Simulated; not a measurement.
**MoSe2: relaxation**

Where does the structure settle? Runs: cell and atoms relaxed (PAW); cell relaxed at 2 GPa (PAW); cell relaxed at 4 GPa (PAW); cell relaxed at 7 GPa (PAW); cell relaxed at 10 GPa (PAW); cell relaxed at 15 GPa (PAW).

The COD entry's cell or inner coordinates are ideal or old and differ from later refinements, so a difference from it is no clean test against experiment.

Method: DFT LDA, frozen-core PAW, scalar-relativistic unless said.

6 further runs of the same task are left out: 6 set aside as unsound or not needed.

### Step 1. The starting structure

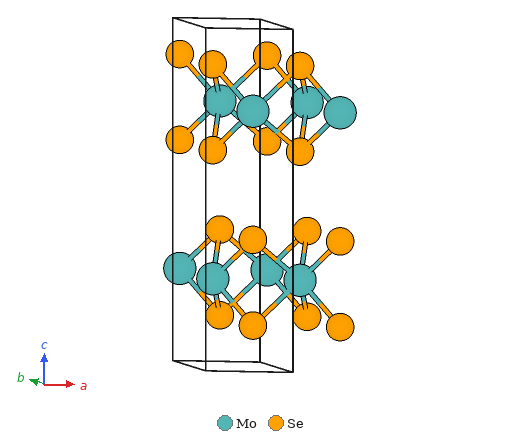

Start, viewed slightly off an axis; molybdenum teal, selenium orange. 2×2×1 cells are drawn.

As a file:

```xyz
6
Lattice="3.2880 0.0000 0.0000 -1.6440 2.8475 0.0000 0.0000 0.0000 12.9000" Properties=species:S:1:pos:R:3 pbc="T T T"
Mo    0.0000    1.8983    3.2250
Mo    1.6440    0.9492    9.6750
Se    0.0000    1.8983    8.0625
Se    1.6440    0.9492    1.6125
Se    0.0000    1.8983   11.2875
Se    1.6440    0.9492    4.8375
```

Cartesian axes are those of the input's lattice vectors. The structure goes back to a database entry.

### Step 2. Cell and atoms relaxed, PAW

File input.yaml:

```yaml
crystal:
  lattice:
    - [3.28799999998, 0.0, 0.0]
    - [-1.64399999999, 2.84749152763, 0.0]
    - [0.0, 0.0, 12.9]
  atoms:
    - { symbol: Mo, position: [0.333333333333, 0.666666666667, 0.25] }
    - { symbol: Mo, position: [0.666666666667, 0.333333333333, 0.75] }
    - { symbol: Se, position: [0.333333333333, 0.666666666667, 0.625] }
    - { symbol: Se, position: [0.666666666667, 0.333333333333, 0.125] }
    - { symbol: Se, position: [0.333333333333, 0.666666666667, 0.875] }
    - { symbol: Se, position: [0.666666666667, 0.333333333333, 0.375] }
kpoints:
  mp_grid: { grid: [10, 10, 2] }
scf:
  occupations: { method: fermi_dirac, width: 0.1 }
hamiltonian:
  xc: lda
  pseudopotentials: { kind: paw }
relax:
  f_tol: 0.002
  max_steps: 80
  cell: {}
output:
  forces: true
  stress: true
```

Command:

```console
$ dft run input.yaml --threads 1 --pin off --max-ram 3072MiB --backend cpu --events-out ev --progress --plain --runs-dir out
```

What it wrote, cut to the lines that bear on the results:

```text
[...]
Pseudopotentials: kind: paw
Pseudopotential: Mo, paw, valence charge 14, recommended cutoff 420 eV (normal), Mo.paw
Pseudopotential: Se, paw, valence charge 16, recommended cutoff 420 eV (normal), Se.paw
Functional definition: SPW92
[...]
Crystal: 6 atoms, lattice volume = 120.777 Å³
Basis set: ecut = 420 eV, 2395 PW (Γ)
Bands: 56, of which v1, the nominal top of the filled ones, is band 46 counted from 1 (45 counted from 0)
Symmetry: 24 space group operations
Space group: P63/mmc (ITA 194), of the structure as read, at distance tolerance 4.9e-5 Å
k-points: 28 of 200
[...]
SCF iter   1: F=—  HF=-31223.057219 eV  |F-HF|=—  |Δ(HF+E_count)|=         —  Δρ=7.22e-3  dr2=3.19e-2  ethr=1.77e-3  ⟨swp⟩=5.7  Hψ=5422  notcnv=0
[...]
relax step   1: F+E_penalty+E_count = -31223.05760570 eV  Δ(F+E_penalty+E_count) = +0.000e0 eV  max|allowed force component| = 5.803e-1 eV/Å  Δτ_max = 0.0000 Å  P = +0.582 GPa  Ω = 120.777 Å³  (8 SCF iters, dr2 threshold 1.00e-7 eV, accepted)
[...]
relax step   2: F+E_penalty+E_count = -31222.71189121 eV  Δ(F+E_penalty+E_count) = +3.457e-1 eV  max|allowed force component| = 1.017e0 eV/Å  Δτ_max = 0.1907 Å  P = +3.148 GPa  Ω = 106.299 Å³  energy of the carried Pulay correction = +2.838e-3 eV  (7 SCF iters, dr2 threshold 6.00e-7 eV, [...]
relax step   3: F+E_penalty+E_count = -31223.11434452 eV  Δ(F+E_penalty+E_count) = -5.674e-2 eV  max|allowed force component| = 2.303e-1 eV/Å  Δτ_max = 0.0641 Å  P = -2.044 GPa  Ω = 118.251 Å³  energy of the carried Pulay correction = +4.704e-4 eV  (11 SCF iters, accepted)
[...]
```

### Step 3. The output, continued: cell and atoms relaxed by PAW

The log, continued:

```text
SCF iter   1: F=—  HF=-31223.127370 eV  |F-HF|=—  |Δ(HF+E_count)|=         —  Δρ=1.60e-3  dr2=1.30e-2  ethr=1.30e-5  ⟨swp⟩=1.0  Hψ=6519  notcnv=0
preconditioner: auto → Resta (q_TF=auto, 2.625 Å⁻¹)  ε∞=6.5  [insulator: Δε(μ)=0.746 eV  Ē_g=8.797 eV  σ=0.100 eV  W_gap=0.94  n_scr=40 (ndim 8)  ℏωp=20.7 eV  f_vac=0.027  D(μ)=0.02/eV (n_scr^D=0)  ε∞_Penn≈6.5]
SCF iter   2: F=—  HF=-31223.125770 eV  |F-HF|=—  |Δ(HF+E_count)|=   1.60e-3  Δρ=9.34e-4  dr2=1.35e-3  ethr=1.30e-5  ⟨swp⟩=2.0  Hψ=1773  notcnv=0
SCF iter   3: F=—  HF=-31223.125488 eV  |F-HF|=—  |Δ(HF+E_count)|=   2.82e-4  Δρ=3.90e-4  dr2=5.50e-4  ethr=1.46e-6  ⟨swp⟩=2.0  Hψ=1914  notcnv=0
SCF iter   4: F=—  HF=-31223.125376 eV  |F-HF|=—  |Δ(HF+E_count)|=   1.12e-4  Δρ=1.21e-4  dr2=3.06e-5  ethr=5.98e-7  ⟨swp⟩=2.0  Hψ=1925  notcnv=0
SCF iter   5: F=—  HF=-31223.125371 eV  |F-HF|=—  |Δ(HF+E_count)|=   5.29e-6  Δρ=5.05e-5  dr2=4.05e-6  ethr=3.33e-8  ⟨swp⟩=2.2  Hψ=2330  notcnv=0
SCF iter   6: F=-31223.125370 eV  HF=-31223.125370 eV  |F-HF|=6.58e-8  |Δ(HF+E_count)|=   2.68e-7  Δρ=1.22e-5  dr2=1.92e-7  ethr=6.52e-10  ⟨swp⟩=4.1  Hψ=5498  notcnv=0
SCF 4 converged in 6 iterations: F = -31223.125370 eV  dr2 = 1.92e-7
relax step   4: F+E_penalty+E_count = -31223.12537044 eV  Δ(F+E_penalty+E_count) = -1.103e-2 eV  max|allowed force component| = 3.373e-2 eV/Å  Δτ_max = 0.0025 Å  P = +0.490 GPa  Ω = 115.935 Å³  energy of the carried Pulay correction = +9.105e-4 eV  (6 SCF iters, dr2 threshold 6.00e-7 eV, accepted)
Crystal: 6 atoms, lattice volume = 116.430 Å³
iter 1 solved again at ethr=9.46e-7 eV; its pass at ethr=3.10e-3 eV (dr2=8.70e-4 eV) is discarded
SCF iter   1: F=—  HF=-31223.126133 eV  |F-HF|=—  |Δ(HF+E_count)|=         —  Δρ=3.90e-4  dr2=8.52e-4  ethr=9.46e-7  ⟨swp⟩=2.0  Hψ=6166  notcnv=0
preconditioner: auto → Resta (q_TF=auto, 2.623 Å⁻¹)  ε∞=6.5  [insulator: Δε(μ)=0.749 eV  Ē_g=8.779 eV  σ=0.100 eV  W_gap=0.94  n_scr=40 (ndim 8)  ℏωp=20.6 eV  f_vac=0.027  D(μ)=0.02/eV (n_scr^D=0)  ε∞_Penn≈6.5]
SCF iter   2: F=—  HF=-31223.126029 eV  |F-HF|=—  |Δ(HF+E_count)|=   1.04e-4  Δρ=2.35e-4  dr2=8.86e-5  ethr=9.26e-7  ⟨swp⟩=2.0  Hψ=1760  notcnv=0
SCF iter   3: F=—  HF=-31223.126010 eV  |F-HF|=—  |Δ(HF+E_count)|=   1.97e-5  Δρ=9.38e-5  dr2=3.59e-5  ethr=9.63e-8  ⟨swp⟩=2.0  Hψ=1924  notcnv=0
SCF iter   4: F=—  HF=-31223.126002 eV  |F-HF|=—  |Δ(HF+E_count)|=   7.43e-6  Δρ=3.06e-5  dr2=2.21e-6  ethr=3.91e-8  ⟨swp⟩=2.0  Hψ=1925  notcnv=0
SCF iter   5: F=-31223.126002 eV  HF=-31223.126002 eV  |F-HF|=7.65e-8  |Δ(HF+E_count)|=   4.94e-7  Δρ=1.15e-5  dr2=2.18e-7  ethr=6.52e-10  ⟨swp⟩=4.2  Hψ=5494  notcnv=0
SCF 5 converged in 5 iterations: F = -31223.126002 eV  dr2 = 2.18e-7
relax step   5: F+E_penalty+E_count = -31223.12600177 eV  Δ(F+E_penalty+E_count) = -6.313e-4 eV  max|allowed force component| = 1.276e-3 eV/Å  Δτ_max = 0.0010 Å  P = -0.014 GPa  Ω = 116.430 Å³  energy of the carried Pulay correction = +8.156e-4 eV  (5 SCF iters, dr2 threshold 6.00e-7 eV, accepted)
Initial wavefunctions: pseudopotential atomic-orbital guess (no wavefunctions were taken with the density)
iter 1 solved again at ethr=6.04e-8 eV; its pass at ethr=3.10e-3 eV (dr2=5.55e-5 eV) is discarded
SCF iter   1: F=—  HF=-31223.125227 eV  |F-HF|=—  |Δ(HF+E_count)|=         —  Δρ=3.08e-5  dr2=3.45e-7  ethr=6.04e-8  ⟨swp⟩=3.8  Hψ=9732  notcnv=0
preconditioner: auto → Resta (q_TF=auto, 2.623 Å⁻¹)  ε∞=6.5  [insulator: Δε(μ)=0.748 eV  Ē_g=8.777 eV  σ=0.100 eV  W_gap=0.94  n_scr=40 (ndim 8)  ℏωp=20.6 eV  f_vac=0.027  D(μ)=0.02/eV (n_scr^D=0)  ε∞_Penn≈6.5]
SCF iter   2: F=—  HF=-31223.125228 eV  |F-HF|=—  |Δ(HF+E_count)|=   3.62e-7  Δρ=1.88e-5  dr2=2.20e-7  ethr=3.75e-10  ⟨swp⟩=2.0  Hψ=2814  notcnv=0
SCF iter   3: F=—  HF=-31223.125228 eV  |F-HF|=—  |Δ(HF+E_count)|=   8.03e-9  Δρ=8.44e-6  dr2=1.07e-7  ethr=2.39e-10  ⟨swp⟩=2.1  Hψ=1765  notcnv=0
SCF iter   4: F=—  HF=-31223.125228 eV  |F-HF|=—  |Δ(HF+E_count)|=   1.05e-8  Δρ=3.61e-6  dr2=2.12e-8  ethr=1.17e-10  ⟨swp⟩=2.0  Hψ=1730  notcnv=0
SCF iter   5: F=—  HF=-31223.125228 eV  |F-HF|=—  |Δ(HF+E_count)|=   3.47e-9  Δρ=1.03e-6  dr2=1.41e-9  ethr=2.31e-11  ⟨swp⟩=2.0  Hψ=1936  notcnv=0
SCF iter   6: F=-31223.125228 eV  HF=-31223.125228 eV  |F-HF|=3.64e-12  |Δ(HF+E_count)|=  3.57e-10  Δρ=1.81e-7  dr2=3.89e-11  ethr=1.00e-12  ⟨swp⟩=3.1  Hψ=6287  notcnv=0
SCF 6 converged in 6 iterations: F = -31223.125228 eV  dr2 = 3.89e-11
relax step   6: F+E_penalty+E_count = -31223.12522769 eV  Δ(F+E_penalty+E_count) = +7.741e-4 eV  max|allowed force component| = 1.174e-3 eV/Å  Δτ_max = 0.0000 Å  P = -0.015 GPa  Ω = 116.430 Å³  stress off target by 1.65e-2 GPa  SCF on the basis re-selected at this cell (its energy is not comparable with the rows above)  (6 SCF iters)
basis re-selected at this cell: Δ(F+E_penalty+E_count) = +7.741e-4 eV, ΔP = -0.001 GPa vs the last step (what re-selecting the basis moved, of the pressure what is left beyond the Pulay correction that the steps carried, after the strain that the cell walked since its last selection, with what the two solves' SCF thresholds leave and, on support functions, any second-order correction that the steps lacked; it is no measure of the basis error at this ecutwfc). This SCF's stress stands 1.65e-2 GPa from its target on what of the cell is left free (relax.cell.stress_tol is 5.00e-2 GPa) and its largest allowed force component is 1.17e-3 eV/Å (relax.f_tol is 2.00e-3 eV/Å): within both
SCF converged after 6 iterations
Free energy (F): -31223.125228 eV
Harris-Foulkes:  -31223.125228 eV  (|F-HF|=3.64e-12)
Internal energy: -31223.123757 eV  (E = F + TS)
E sigma→0 (E₀):  -31223.124492 eV
Entropy (-TS):   -0.001471 eV (-0.245 meV/atom)
Fermi energy:    13.147145 eV
--- Per-component energies (eV) ---
  E_band       = -1600.169162
  E_kinetic    = 1367.136034
  E_local      = -11546.764439  (includes V_loc(G=0)·N_el)
  E_nonlocal   = -2059.151073
  E_hartree    = 5468.880707
  E_xc         = -783.637018
  E_vxc        = -857.018989  (∫ρ·V_xc dr)
  E_paw        = -13487.478982  (= ΣΔE_a)
  E_vpaw       = 557.870484  (= ΣTr[D̂ρ^β])
  E_aug_tail   = -0.002414  (compensation charges beyond the density's cutoff)
  E_ewald      = -10191.921653
  E_core_change = 9.815082  (= ΣΔE_core)
  E_smearing   = -0.001471  (= −TS)
  E_closure    = -0.000000  (closes the sum)
  Σ components = -31223.125228   (vs F -31223.125228, Δ=0.00e0)
--- Forces (eV/Å), atoms counted from 1 ---
  atom   1  Mo     0.00000000     0.00000000    -0.00000000
  atom   2  Mo    -0.00000000     0.00000000     0.00000000
  atom   3  Se     0.00000000    -0.00000000     0.00117445
  atom   4  Se     0.00000000     0.00000000     0.00117445
  atom   5  Se    -0.00000000    -0.00000000    -0.00117445
  atom   6  Se     0.00000000     0.00000000    -0.00117445
  max |Σ_I F_I| component: 4.63e-18 eV/Å
--- Stress (GPa, compression-positive) ---
       -0.016525      -0.000000       0.000000
       -0.000000      -0.016525      -0.000000
        0.000000      -0.000000      -0.011480
  P = ⅓ Tr σ = -0.0148 GPa (-0.148 kbar)
--- Relaxed structure (5 steps of the walk, 4 accepted, 1 SCFs on fresh bases) ---
  F+E_penalty+E_count = -31223.12522769 eV   max|allowed force component| = 1.174e-3 eV/Å   (the final SCF, on the basis selected at the relaxed cell)
  cell:  # Å, volume = 116.4302 Å³
    - [3.2484431311190387, -1.708112134196229e-34, -4.270280335490572e-34]
    - [-1.6242215655595194, 2.8132342742981518, 5.833311419561258e-34]
    - [-1.675383708276276e-33, 1.675383708276276e-33, 12.740440310549056]
  atoms:
    - { symbol: Mo, position: [0.33333333333333337, 0.6666666666666667, 0.25] }
    - { symbol: Mo, position: [0.6666666666666667, 0.33333333333333337, 0.75] }
    - { symbol: Se, position: [0.33333333333333337, 0.6666666666666667, 0.6199098051640822] }
    - { symbol: Se, position: [0.6666666666666667, 0.33333333333333337, 0.1199098051640823] }
    - { symbol: Se, position: [0.33333333333333337, 0.6666666666666667, 0.8800901948359177] }
    - { symbol: Se, position: [0.6666666666666667, 0.33333333333333337, 0.3800901948359176] }
```

It took 47 s on 1 thread of Intel Xeon Platinum 8488C (Sapphire Rapids), shared host; peak memory 0.51 GiB.

The steps of the relaxation:

```
step  energy from step 1 (eV/cell)  largest force component (eV/Å)  pressure (GPa)  volume (Å³)
   1                        0.0000                          0.5803            0.58       120.78
  2x                        0.3457                          1.0167            3.15       106.30
   3                       -0.0567                          0.2303           -2.04       118.25
   4                       -0.0678                          0.0337            0.49       115.93
   5                       -0.0684                          0.0013           -0.01       116.43
   6                       -0.0676                          0.0012           -0.01       116.43
```

Step 1 is the start. Step 6 repeats the geometry before on a plane-wave basis chosen anew for that cell, so the energy can jump there without any move; the table keeps such jumps. 1 step was tried and not accepted (marked x).

| input's cell | before | after | change |
| --- | --- | --- | --- |
| a (Å) | 3.288 | 3.248 | -1.2 % |
| b (Å) | 3.288 | 3.248 | -1.2 % |
| c (Å) | 12.900 | 12.740 | -1.2 % |
| volume (Å³/atom) | 20.13 | 19.41 | -3.6 % |

The largest move, 0.06 Å, apart from the change of the cell, is shared by several atoms, Se3 among them.

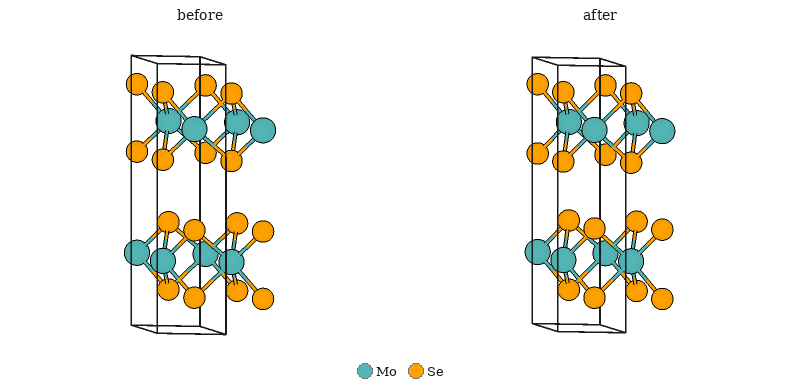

Before and after, at one scale.

### Step 4. Cell relaxed at 2 GPa, PAW

File input.yaml:

```yaml
crystal:
  lattice:
    - [3.24844313112, 0.0, 0.0]
    - [-1.62422156556, 2.8132342743, 0.0]
    - [0.0, 0.0, 12.74044031055]
  atoms:
    - { symbol: Mo, position: [0.333333333333, 0.666666666667, 0.25] }
    - { symbol: Mo, position: [0.666666666667, 0.333333333333, 0.75] }
    - { symbol: Se, position: [0.333333333333, 0.666666666667, 0.619909805164] }
    - { symbol: Se, position: [0.666666666667, 0.333333333333, 0.119909805164] }
    - { symbol: Se, position: [0.333333333333, 0.666666666667, 0.880090194836] }
    - { symbol: Se, position: [0.666666666667, 0.333333333333, 0.380090194836] }
kpoints:
  mp_grid: { grid: [6, 6, 2] }
scf:
  occupations: { method: fixed }
hamiltonian:
  xc: lda
  pseudopotentials: { kind: paw }
relax:
  f_tol: 0.002
  max_steps: 80
  cell: { p_target: 2 }
output:
  forces: true
  stress: true
```

Command:

```console
$ dft run input.yaml --threads 1 --pin off --max-ram 3072MiB --backend cpu --events-out ev --progress --plain --runs-dir out
```

What it wrote, cut to the lines that bear on the results:

```text
[...]
[... 4 set-up lines as earlier in the session ...]
[...]
Crystal: 6 atoms, lattice volume = 116.430 Å³
Basis set: ecut = 420 eV, 2299 PW (Γ)
Bands: 56, of which v1, the nominal top of the filled ones, is band 46 counted from 1 (45 counted from 0)
[...]
relax step   3: F+E_penalty+E_count = -31223.11283378 eV  Δ(F+E_penalty+E_count) = +1.290e-2 eV  max|allowed force component| = 5.247e-2 eV/Å  Δτ_max = 0.0337 Å  P = +1.308 GPa  Ω = 113.232 Å³  energy of the carried Pulay correction = +5.998e-4 eV  (10 SCF iters, accepted)
[...]
SCF iter   4: F=—  HF=-31223.099750 eV  |F-HF|=—  |Δ(HF+E_count)|=   2.69e-5  Δρ=1.17e-4  dr2=1.85e-5  ethr=2.64e-7  ⟨swp⟩=2.0  Hψ=856  notcnv=0  defer=33
```

(Part 1 of 4 ends here.)
